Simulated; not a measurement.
Single-point calculation of CuSi₈C₈ (part 2 of 2)

CuSi₈C₈ (slab, 17 atoms in the cell); DFT PBE+D3(BJ), scalar-relativistic, plane waves, PAW, PAW set soft_1, spin-polarised; cutoff 420 eV, 5×5×1 k-mesh, Gaussian smearing of 0.05 eV, collinear spins. The structure derives from an entry of the Crystallography Open Database.

Geometry of the input (Å; fractional positions):
```
6.1399  0.0000  0.0000
0.0000  5.0382  0.0000
0.0000  0.0000  20.5690
Si 0.0000  0.9954  0.1945
Si 0.5000  0.9954  0.1945
C  0.0000  0.6196  0.1945
C  0.5000  0.6196  0.1945
Si 0.2500  0.4954  0.2376
Si 0.7500  0.4954  0.2376
C  0.2500  0.1196  0.2376
C  0.7500  0.1196  0.2376
Si 0.2500  0.9939  0.3280
Si 0.7500  0.9939  0.3280
C  0.2500  0.6247  0.3282
C  0.7500  0.6247  0.3282
Si 0.0000  0.4649  0.3548
Si 0.5000  0.4649  0.3548
C  0.0000  0.1224  0.3631
C  0.5000  0.1224  0.3631
Cu 0.2500  0.9557  0.4847
```

```
WARN: The output density's exchange-correlation potential varies sharply where the density is thin. Do not read a vacuum level from v_tot or v_xc, or from such a field of the output density. On a cell that repeats whose density bears no net charge and no dipole along the vacuum's axis use v_es (v_loc + v_h of the components); under efield.dipole_correction with no amplitude use v_es + v_field, which holds any external_charges[].barrier, or the levels of the report's work_function block, which leave it out; under a non-zero efield.amplitude the vacuum is tilted and has no level; on a cell that repeats and bears such a dipole with no correction it is tilted too, and efield.dipole_correction with no amplitude gives each side of its ramp a level where efield: is served; in a cell that repeats whose density bears a net charge (total_charge, or a fill off its count) it is curved and has none; of a slab under crystal.periodic whose density bears no net charge use v_es, which has a level on each side, short of where the two are joined; of another it falls or rises all the way out and has none; of a slab beside external_charges read slab_vacuum_level instead, which it has where they leave it neutral. The grid or the basis barely resolves most such structure, and the values can differ between equally converged runs; as a rule a tighter scf.convergence.dr2_threshold does not remove it. Where the density itself ripples (under the LDA too) a higher basis.ecutwfc lessens it. The files hold the spikes' plane waves up to the density's cutoff. Files: v_tot_of_output_density and the like, and their columns of v_z.tsv (output.write_potential); v_xc_of_output_density and the like, and their columns of v_comp_z.tsv (output.write_potential_components). Measured: with its Gaussian average of σ = 0.25 Å subtracted twice, the exchange-correlation potential is over 0.1 eV at 3095 of the grid points where the equally averaged density (valence and model cores) is under 1e-3 e/Å³, and 1.05 eV at the most among them, at an averaged density of 6.7e-4 e/Å³. The input density's (outcome.potential() and, of a run that writes arrays, v_tot and v_xc) is over 0.1 eV, so measured, at 2503 points of its own thin density, 1.05 eV at the most. See output.write_potential in the manual, Limitations
SCF converged after 23 iterations
Magnetization: 0.9999 μB (42.0000 up, 41.0000 down)
Absolute magnetization: 1.1535 μB (∫|ρ↑−ρ↓|, with the PAW one-centre terms)
Spin contamination: 0.0117 ħ² per cell (⟨S²⟩ above its minimum at these occupations)
Per-site moments (μB) at R_I (Å): [(0.02033091033416162, 0.7753562034829279), (0.02033091033416159, 0.7753562034829279), (-0.00958020113673616, 0.7753562034829279), (-0.009580201136736152, 0.7753562034829279), (0.002866892736013585, 0.7753562034829279), (0.0007985823156817059, 0.7753562034829279), (0.0026039061541490633, 0.7753562034829279), (0.0061095715752992885, 0.7753562034829279), (0.0016676915198149483, 0.7489474907699863), (0.003074211079303477, 0.7489474907699863), (0.006828415548206784, 0.7497616013981414), (-0.0006092272805376162, 0.7497616013981414), (0.003893693777183974, 0.7153041840843902), (0.003893693777183972, 0.7153041840843902), (0.020206222698346363, 0.7153041840843902), (0.020206222698346404, 0.7153041840843902), (0.29548621878685905, 1.258716464773462)]
Free energy (F): -13712.925501 eV
Harris-Foulkes:  -13712.925501 eV  (|F-HF|=4.98e-10)
Internal energy: -13712.920964 eV  (E = F + TS)
E sigma→0 (E₀):  -13712.923232 eV
Entropy (-TS):   -0.004536 eV (-0.267 meV/atom)
Fermi energy:    -0.209746 eV
Dipole field:    D = 0.018837 V/Å  (p = 0.066237 e·Å, saw-weighted, corrected)
Work function:   Φ+ = 4.3609 eV   Φ− = 4.7483 eV
Levels:          The Fermi level and band energies are counted from a zero that moves with the ramp; work functions are not
--- Per-component energies (eV) ---
  E_band       = -1078.564044
  E_kinetic    = 1301.802089
  E_local      = -36295.749494  (includes V_loc(G=0)·N_el)
  E_nonlocal   = 1277.573531
  E_hartree    = 17209.461752
  E_xc         = -898.285200
  E_vxc        = -936.405711  (∫ρ·V_xc dr)
  E_paw        = -6722.988466  (= ΣΔE_a)
  E_vpaw       = -845.125085  (= ΣTr[D̂ρ^β])
  E_aug_tail   = 0.001407  (compensation charges beyond the density's cutoff)
  E_efield     = 0.000624  (sawtooth field / dipole correction)
  E_vefield    = 0.415998  (∫n·V_field dr)
  E_ewald      = 10418.869206
  E_disp       = -3.606413  (pairwise vdW)
  E_smearing   = -0.004536  (= −TS)
  E_closure    = 0.000000  (closes the sum)
  Σ components = -13712.925501   (vs F -13712.925501, Δ=0.00e0)
--- Forces (eV/Å), atoms counted from 1 ---
  atom   1  Si    -0.01981044    -2.12799043     1.95231500
  atom   2  Si     0.01981044    -2.12799043     1.95231500
  atom   3  C     -0.00127938     1.18791668     1.36639002
  atom   4  C      0.00127938     1.18791668     1.36639002
  atom   5  Si     0.00000000     0.71164366    -2.61895125
  atom   6  Si     0.00000000     0.70858690    -2.62184266
  atom   7  C      0.00000000     0.23988070    -0.76231028
  atom   8  C      0.00000000     0.24820081    -0.61719244
  atom   9  Si     0.00000000    -0.15050847    -0.28354518
  atom  10  Si     0.00000000    -0.17621896    -0.20904350
  atom  11  C      0.00000000    -0.08128760    -0.06537116
  atom  12  C      0.00000000    -0.07181249     0.11834677
  atom  13  Si     0.10974313     0.47487055     0.26734931
  atom  14  Si    -0.10974313     0.47487055     0.26734931
  atom  15  C      0.17378688    -0.29624953     0.41725424
  atom  16  C     -0.17378688    -0.29624953     0.41725424
  atom  17  Cu     0.00000000     0.09444368    -0.94671630
  max |Σ_I F_I| component: 2.28e-5 eV/Å
--- Band table (eV; the first three rows and the last of 18) ---
  k-point 0 ↑: bands = ["-110.8628", "-68.3467", "-68.2827", "-68.2606", "-16.2490", "-14.1772", "-13.7463", "-12.6750", "-12.6689", "-11.8187", "-11.2899", "-10.9754", "-9.4917", "-8.4980", "-8.3492", "-8.2277", "-7.1952", "-6.8945", "-6.7495", "-6.4604", "-5.5632", "-5.3841", "-5.0265", "-4.9712", "-4.4648", "-4.2881", "-3.9162", "-2.9341", "-2.8539", "-2.7248", "-2.6192", "-2.3412", "-2.0599", "-1.5865", "-1.3028", "-1.2511", "-1.2102", "-1.2022", "-1.0878", "-0.9953", "-0.8992", "-0.4208", "0.2028", "0.4596", "1.7215", "1.8127", "2.4556", "2.8508", "3.1995", "3.2181", "3.6259", "4.0161", "4.1816", "4.4168", "4.4184", "4.7300", "5.0127", "5.1163", "5.4015"]
  k-point 1 ↑: bands = ["-110.8628", "-68.3467", "-68.2827", "-68.2606", "-16.0630", "-14.0535", "-13.5986", "-13.3160", "-12.5599", "-11.9501", "-11.5242", "-11.2144", "-8.8891", "-8.7264", "-8.5917", "-8.1954", "-7.7810", "-7.1937", "-6.0123", "-5.8208", "-5.7368", "-5.1730", "-4.9763", "-4.3366", "-4.3265", "-3.5933", "-3.5568", "-3.1874", "-2.9023", "-2.8638", "-2.5288", "-2.4408", "-2.3044", "-1.4243", "-1.2915", "-1.2588", "-1.2242", "-1.2006", "-1.1206", "-1.1152", "-1.0741", "-0.4192", "-0.1545", "0.4686", "1.4019", "1.5621", "2.4597", "2.9722", "3.1280", "3.5518", "3.7669", "3.8793", "4.0564", "4.4349", "4.4600", "4.6254", "4.7258", "5.1869", "5.3463"]
  k-point 2 ↑: bands = ["-110.8628", "-68.3467", "-68.2827", "-68.2606", "-15.5388", "-14.5421", "-13.4213", "-13.2280", "-12.4392", "-12.3485", "-12.3400", "-11.1100", "-9.2550", "-9.1193", "-8.5512", "-8.0690", "-7.7797", "-6.9663", "-6.3897", "-4.7360", "-4.5961", "-4.3600", "-4.2414", "-4.2234", "-4.0032", "-3.9658", "-3.5464", "-3.2134", "-3.1825", "-2.9379", "-2.6088", "-2.4400", "-2.1799", "-1.5983", "-1.5066", "-1.2622", "-1.2433", "-1.2093", "-1.1898", "-1.1589", "-0.9063", "-0.4919", "-0.1810", "0.3351", "0.8267", "1.3009", "2.8326", "2.8497", "3.1172", "3.2872", "3.6389", "3.7286", "4.0946", "4.1742", "4.4623", "4.7294", "4.8669", "4.9261", "5.0539"]
  k-point 8 ↓: bands = ["-110.8677", "-68.3176", "-68.2853", "-68.2692", "-15.0259", "-14.4353", "-14.0507", "-13.4988", "-12.9541", "-12.4683", "-12.0139", "-11.5783", "-8.4807", "-7.7758", "-7.7604", "-7.1145", "-6.9651", "-6.4875", "-6.3734", "-5.7976", "-5.5475", "-5.1787", "-5.0512", "-4.6982", "-4.5082", "-4.1901", "-3.6286", "-3.5281", "-3.3711", "-3.1588", "-2.7103", "-2.6699", "-2.1518", "-1.9535", "-1.2297", "-1.1367", "-1.1111", "-1.0715", "-1.0591", "-0.9837", "-0.9396", "0.1121", "0.2519", "0.4620", "0.9858", "1.4701", "3.3120", "3.5631", "3.9731", "4.1461", "4.2586", "4.3712", "4.5530", "4.7572", "4.9436", "5.2172", "5.4377", "5.5769", "5.6132"]
--- Löwdin populations: 17 sites ---
  site symbol       q [e]    m [muB]
     0     Si      3.1056     0.1107
     1     Si      3.1056     0.1107
     2      C      4.8258    -0.0251
     3      C      4.8258    -0.0251
     4     Si      3.0214     0.0127
     5     Si      3.0162     0.0039
     6      C      4.9028    -0.0002
     7      C      4.9038     0.0040
     8     Si      2.9545     0.0033
     9     Si      2.9272     0.0102
    10      C      4.9406     0.0084
    11      C      4.9420    -0.0020
    12     Si      2.9790     0.0340
    13     Si      2.9790     0.0340
    14      C      4.9303     0.0332
    15      C      4.9303     0.0332
    16     Cu     18.8733     0.6325
  spilling = 0.010081 (of n_electrons = 83.000000)
```

### File populations.tsv
```
# site	symbol	l	j	q_up	q_dn
# orbitals = lowdin
# n_electrons = 83.000000
# spilling = 0.010081
0	Si	0_3S	-	0.558291	0.537065
0	Si	1_3P	-	1.049866	0.960401
1	Si	0_3S	-	0.558291	0.537065
1	Si	1_3P	-	1.049866	0.960401
2	C	0_2S	-	0.618553	0.620287
2	C	1_2P	-	1.781824	1.805184
3	C	0_2S	-	0.618553	0.620287
3	C	1_2P	-	1.781824	1.805184
4	Si	0_3S	-	0.487583	0.484273
4	Si	1_3P	-	1.029471	1.020091
5	Si	0_3S	-	0.486524	0.484692
5	Si	1_3P	-	1.023520	1.021455
6	C	0_2S	-	0.597460	0.595199
6	C	1_2P	-	1.853836	1.856307
7	C	0_2S	-	0.598226	0.594642
7	C	1_2P	-	1.855665	1.855287
8	Si	0_3S	-	0.467286	0.466055
8	Si	1_3P	-	1.011636	1.009553
9	Si	0_3S	-	0.467991	0.466284
9	Si	1_3P	-	1.000714	0.992219
10	C	0_2S	-	0.580850	0.578399
10	C	1_2P	-	1.893618	1.887710
11	C	0_2S	-	0.578487	0.578238
11	C	1_2P	-	1.891535	1.893760
12	Si	0_3S	-	0.490668	0.487452
12	Si	1_3P	-	1.015816	0.985041
13	Si	0_3S	-	0.490668	0.487452
13	Si	1_3P	-	1.015816	0.985041
14	C	0_2S	-	0.589989	0.583084
14	C	1_2P	-	1.891730	1.865455
15	C	0_2S	-	0.589989	0.583084
15	C	1_2P	-	1.891730	1.865455
16	Cu	0_3S	-	0.998959	0.998891
16	Cu	0_4S	-	0.780187	0.161911
16	Cu	1_3P	-	2.999743	2.999723
16	Cu	2_3D	-	4.974015	4.959834
```

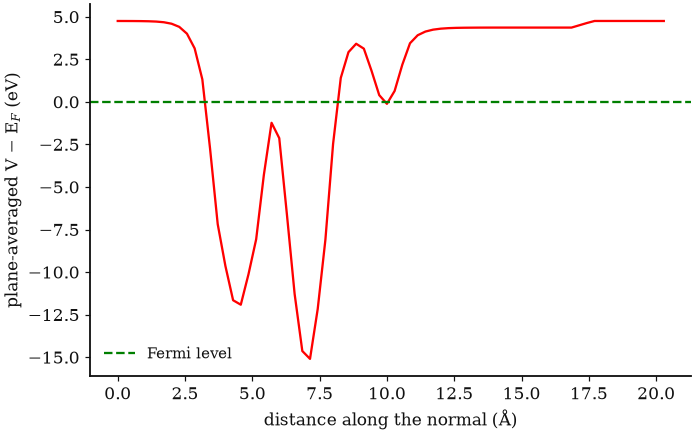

**Figure 1.** Plane average of the electrostatic potential energy of an electron across the cell, from the Fermi level. The vacuum level lies 4.36 eV above the Fermi level on the upper side and 4.75 eV on the lower.

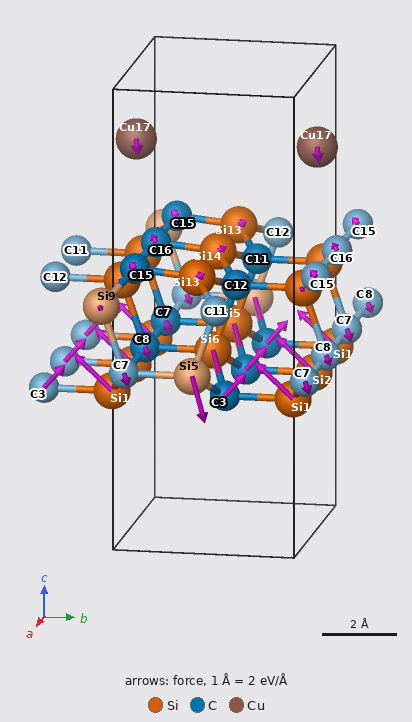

**Figure 2.** Forces on the atoms as pink arrows (ball-and-stick view of the cell of the calculation, with the vacuum cut short, seen slightly off an axis; neighbours outside the cell are drawn fainter; atoms are numbered from 1 in the order of the input); the smallest are left out. The largest act on Si1, Si2 (2.89 eV/Å); Si5, Si6 (2.72 eV/Å); C3, C4 (1.81 eV/Å); Cu17 (0.95 eV/Å). The geometry is not a stationary point of this energy.

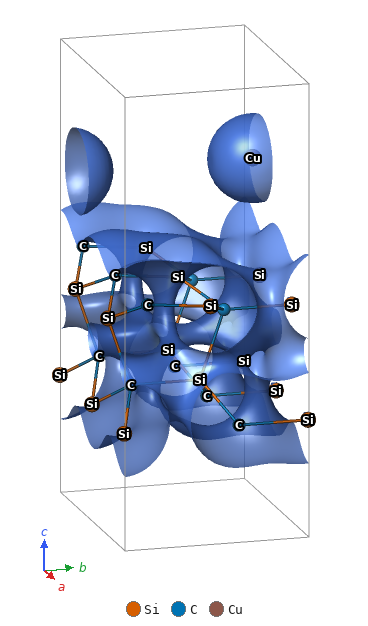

**Figure 3.** Isosurface of the valence charge density (pseudo) at 0.15 e/Å³ (blue), seen slightly off an axis. Sticks mark near contacts. At this value the density is joined into sheets; it holds about 90 % of the electrons treated as valence (semicore included). It is pinched off along the Cu–C (3.05 Å) and Cu–Si (3.23 Å) contacts. On the grid the lowest density along these lines, outside the cores, is 0.92 e/Å³ (Si–C, 1.73 Å), 0.1 e/Å³ (Cu–C, 3.05 Å), 0.07 e/Å³ (Cu–Si, 3.23 Å) and 0.77 e/Å³ (Si–C, 1.82 Å). In a PAW calculation such maps are meaningful between the atoms, not at the nuclei.

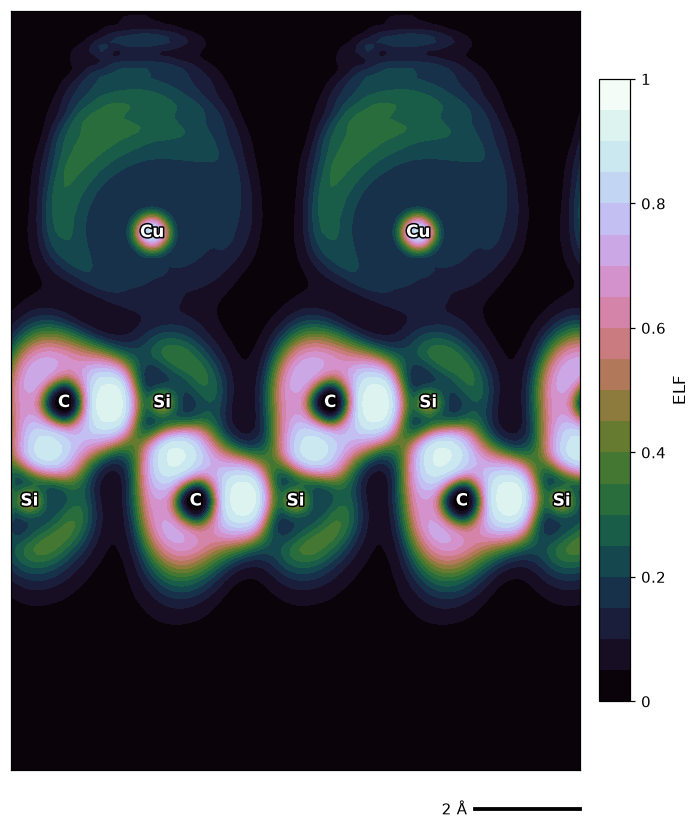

**Figure 4.** ELF on the (100) plane of the calculation cell, a cut from vacuum to vacuum. The section cuts through Si, C and Cu sites. Si–C (1.86 Å): the ELF peaks at about 0.95 between the atoms (a covalent bond). Si–C (1.97 Å): the ELF peaks at about 0.90 between the atoms (localised, shared-pair bonding). The strong features right at Cu lie inside the PAW spheres (semicore, d or f shells) and say nothing about bonding.

A run of the PBE+D3(BJ) single point behind this (17 atoms in its input) needed 66 s of wall time on 4 threads of Arm Neoverse V1, with a peak memory of 1.5 GiB. The command was `dft run input.yaml --threads 4 --pin off --max-ram 12288MiB --backend cpu --events-out ev --progress --plain --runs-dir out`. The host was shared with other jobs. The program was a development build.
